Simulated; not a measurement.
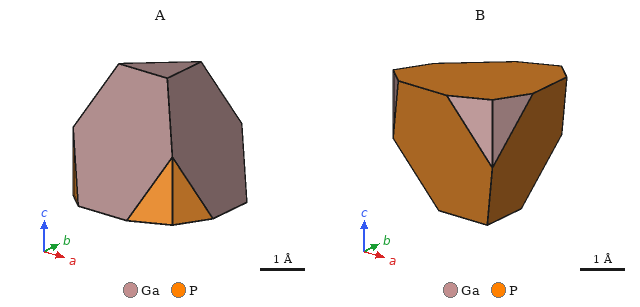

Computed Voronoi cells of the 2 sites of this structure, drawn to one scale and in one orientation; each face has the colour of the neighbour behind it.

GaP, space group P6_3mc (No. 186), a = 3.881 Å, b = 3.881 Å, c = 6.394 Å, α = 90.00°, β = 90.00°, γ = 120.00°

```json
{"site": "Ga", "Wyckoff": "2b", "x": "0.6667", "y": "0.3333", "z": "0.0000"}
{"site": "P", "Wyckoff": "2b", "x": "0.6667", "y": "0.3333", "z": "0.3740"}
```

The structure is a calculation's input; it may be strained or unrelaxed.

Which cell belongs to which site?

Answer. A is P (11 faces above 1 % of the solid angle, 20.9 Å³, mostly facing Ga); B is Ga (11 faces above 1 % of the solid angle, 20.9 Å³, mostly facing P).

Run time: a run of the PBE single point behind this (48 atoms in its input) took 23 s (wall time) on 4 threads of Arm Neoverse V1, with a peak memory of 4.8 GiB. The host was shared, and the program was a development build.
